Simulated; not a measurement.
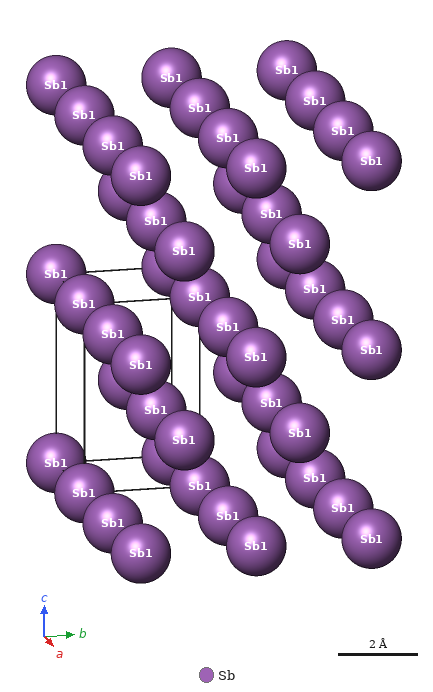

This is a crystal of Sb (set up in I4/mmm). Style: spheres-only. Shown: the conventional cell (2 times the calculation's cell), repeated 3 × 2 × 2 with one cell outlined, slightly off an axis. Lengths and directions refer to the drawn axes.

Theory: DFT, PBE, PAW with the program's default frozen-core files, scalar-relativistic. Settings: plane-wave cutoff 420 eV; k-point mesh 19 × 19 × 19; occupations fermi dirac; smearing width 0.05 eV; no spin polarisation.

Now this is done to it. All lengths are scaled by +1.6 % (volume +5.0 %), the atoms keeping their fractional coordinates. No relaxation follows.

The input:
```yaml
crystal:
  lattice:
    - [-1.529676517, 1.529676517, 2.5206629649]
    - [1.529676517, -1.529676517, 2.5206629649]
    - [1.529676517, 1.529676517, -2.5206629649]
  atoms:
    - { symbol: Sb, position: [0.0, 0.0, 0.0] }
kpoints:
  mp_grid: { grid: [19, 19, 19] }
scf:
  occupations: { method: fermi_dirac, width: 0.05 }
hamiltonian:
  xc: pbe
  pseudopotentials: { kind: paw }
output:
  forces: true
  stress: true
  eigenvalues: true
  efg: { contact_densities: true }
  write_density: true
  write_potential: true
  elf: true
  volumetric_format: npy
```

Run as
```bash
dft run input.yaml --threads 1 --pin off --max-ram 2048MiB --backend cpu --events-out ev --progress --plain --runs-dir out
```

### What is the effect?

Energy change: −113 meV per atom. Pressure: 19.2 GPa before, 13.2 GPa after. The principal stresses (compression positive) are 12.3 GPa along c and 13.6 GPa across it. All forces vanish by symmetry. Some distances before and after: Sb–Sb 3.268 → 3.322 Å, Sb–Sb 3.010 → 3.059 Å. The space group stays I4/mmm (No. 139).

Drawn alike, the variant:

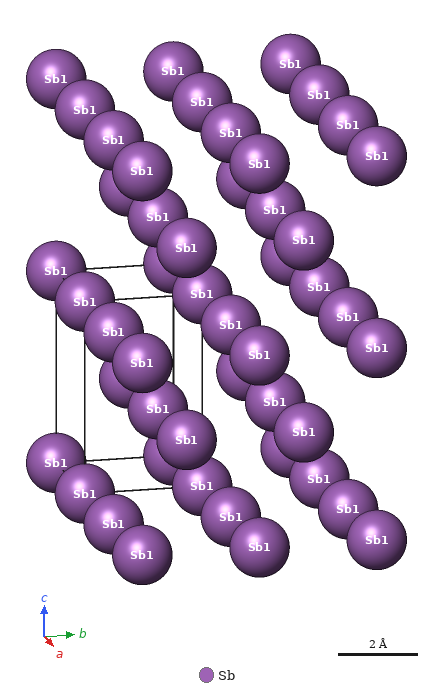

Of two timed runs behind this, the shorter needed 10 s of wall time and the longer 15 s, on one thread of Arm Neoverse V2. The hosts were shared with other jobs. The program was a development build.
